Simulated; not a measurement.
Consider SnO$_{2}$.

```yaml
crystal:
  lattice:
    - [3.80131, 0.00000, 0.00000]
    - [0.00000, 3.80131, 0.00000]
    - [0.00000, 0.00000, 10.91704]
  atoms:
    - { symbol: Sn, position: [0.00000, 0.50000, 0.25000] }
    - { symbol: Sn, position: [0.50000, 0.00000, 0.75000] }
    - { symbol: Sn, position: [0.00000, 0.00000, 0.00000] }
    - { symbol: Sn, position: [0.50000, 0.50000, 0.50000] }
    - { symbol: O, position: [0.00000, 0.00000, 0.80330] }
    - { symbol: O, position: [0.50000, 0.50000, 0.30330] }
    - { symbol: O, position: [0.00000, 0.50000, 0.44670] }
    - { symbol: O, position: [0.50000, 0.00000, 0.94670] }
    - { symbol: O, position: [0.00000, 0.00000, 0.19670] }
    - { symbol: O, position: [0.50000, 0.50000, 0.69670] }
    - { symbol: O, position: [0.00000, 0.50000, 0.05330] }
    - { symbol: O, position: [0.50000, 0.00000, 0.55330] }
```

Space group I4₁/amd; a cell that goes back to a database of computed crystals (as listed there, or changed since), not necessarily the ambient phase; started from the database structure prototype, which need not be the ambient phase; changed on purpose from its base cell (epitaxial xy strain -5.0%); computed pressure about 9 GPa in this cell.

Theory: DFT, r2SCAN, plane waves, PAW.

Q: What can the converged valence pseudo-density and electron localisation function tell about the bonding?

A: Sn–O (1.99 Å): ρ is about 0.76 e/Å³ halfway; the ELF peaks at about 0.80 in the valence shell of O, 0.6 Å from its nucleus, and is about 0.25 at the midpoint (no localised pair shows between them).
Sn–O (2.15 Å): ρ at the midpoint is about 0.54 e/Å³; the ELF peaks at about 0.85 in the valence shell of O, 0.6 Å from its nucleus, and is about 0.20 at the midpoint: no localised pair shows between them.

Q: Does the calculation make it a metal, or give it a gap?

A: It is gapped, with a Kohn–Sham gap of 2.5 eV at the computed k-points, an upper bound to the gap of this method.

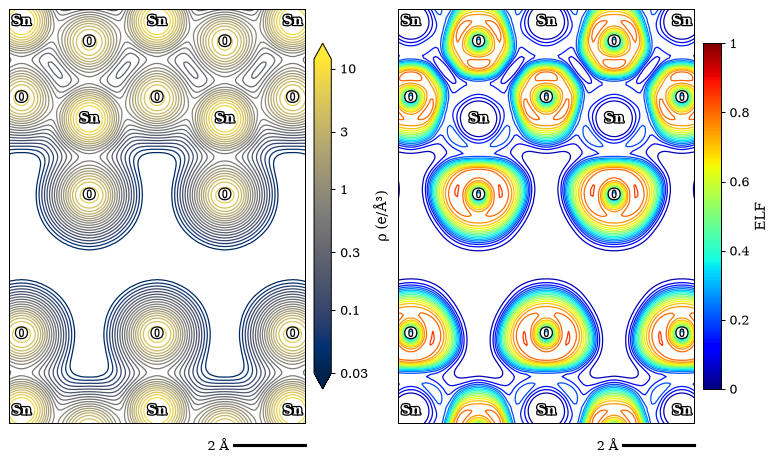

Computed valence pseudo-density and electron localisation function on the (100) plane of the conventional cell, in this order. 

In a PAW calculation such maps are meaningful between the atoms, not at the nuclei.

Time and hardware: the r2SCAN single point behind this (6 atoms in its input) took 11 s of wall time on 4 threads of Arm Neoverse V2, with a peak memory of 0.94 GiB. The command was `dft run input.yaml --threads 4 --pin off --max-ram 4608MiB --backend cpu --events-out ev --progress --plain --runs-dir out`. The host was shared, and the program was a development build.
